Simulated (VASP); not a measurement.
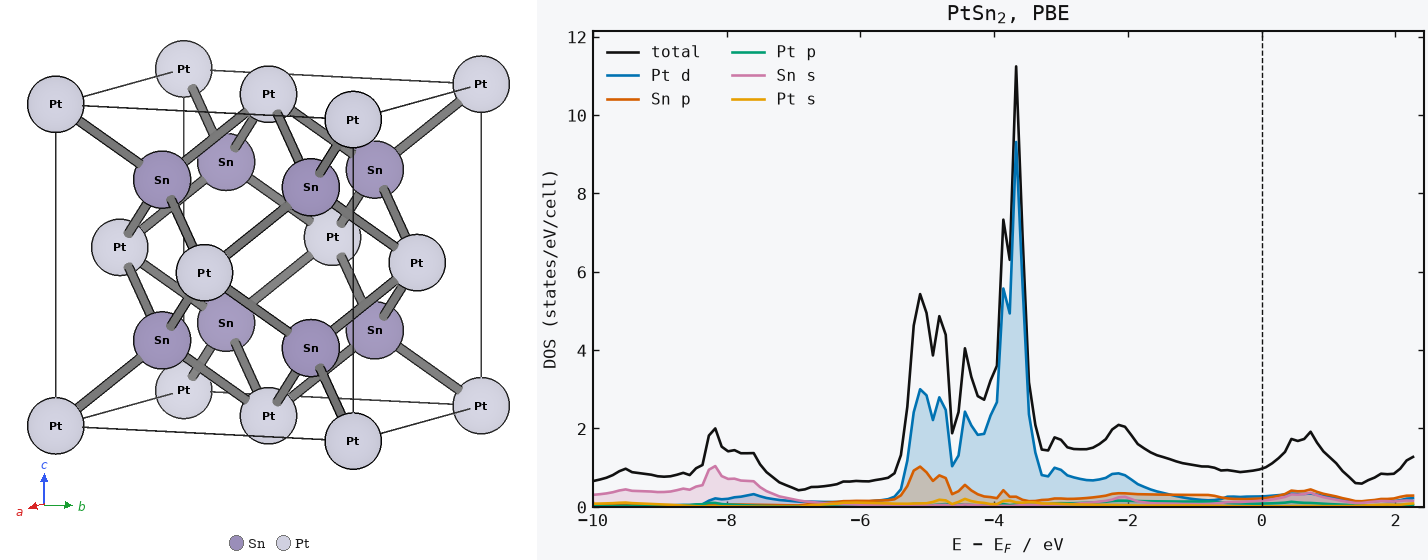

Density of states, beside the structure. Energies are counted from the Fermi level. The partial curves are projected inside the PAW spheres; the rest of the total lies in parts that aren't drawn and between the spheres.

Input of the run:

POSCAR:
```
Sn2Pt
1.0
    0.0000000000      3.2125000000      3.2125000000
    3.2125000000      0.0000000000      3.2125000000
    3.2125000000      3.2125000000      0.0000000000
Sn Pt
2 1
Direct
    0.2500000000      0.2500000000      0.2500000000
    0.7500000000      0.7500000000      0.7500000000
    0.0000000000      0.0000000000      0.0000000000
```

INCAR.step1:
```
SYSTEM = Sn2Pt
PREC = Accurate ; ENCUT = 520
EDIFF = 1E-6 ; ISMEAR = -1
SIGMA = 0.05 ; LREAL = .False.
LASPH = .True. ; NELM = 100
ALGO = Normal ; ISIF = 2
LWAVE = .False. ; LCHARG = .True.
LMAXMIX = 4 ; GGA = PE
NBANDS = 26
```

KPOINTS.step1:
```
Automatic mesh
0
Gamma
  10 10 10
  0 0 0
```

INCAR.step2:
```
SYSTEM = Sn2Pt
PREC = Accurate ; ENCUT = 520
EDIFF = 1E-6 ; ISMEAR = -5
SIGMA = 0.05 ; LREAL = .False.
LASPH = .True. ; NELM = 100
ALGO = Normal ; ISIF = 2
LWAVE = .False. ; LCHARG = .False.
LMAXMIX = 4 ; GGA = PE
LORBIT = 11 ; NEDOS = 1001
ICHARG = 11
```

KPOINTS.step2:
```
Automatic mesh
0
Gamma
  15 15 15
  0 0 0
```

System: fluorite-type PtSn$_{2}$, space group Fm-3m, 3 atoms in the primitive cell.

Computed with VASP 6.6.1: PBE, VASP PAW PBE potentials, release 64 (Sn_d, Pt), no spin polarisation, no spin-orbit coupling, 10×10×10 k mesh in the self-consistent step, 520 eV cutoff, Fermi-Dirac smearing of 0.05 eV.

Metal or insulator, and how many states lie at the Fermi level?

It is a metal. The density of states at the Fermi level is about 0.98 per eV and cell (mean within 0.25 eV), or 0.33 per atom.

Where is the tallest peak in the window, and which states make it?

The tallest peak in the window is at −3.7 eV; by projected weight it is Pt d almost alone (inside the spheres).

Which states dominate at the Fermi level?

By projected weight, the states within 0.3 eV of the Fermi level are Pt d (35 %), Sn p (29 %) and Sn s (21 %).

The density of states was taken on a 15×15×15 mesh with the tetrahedron method. Spin-orbit coupling is left out, which matters for Pt and Sn.

Run time: the VASP run behind this (3 atoms in its input) needed 84 s of wall time on one MPI rank of Intel Xeon 6975P-C (Granite Rapids). Command: `mpirun -np 1 vasp_std > vasp.out`. The host was shared, so the time is rough.
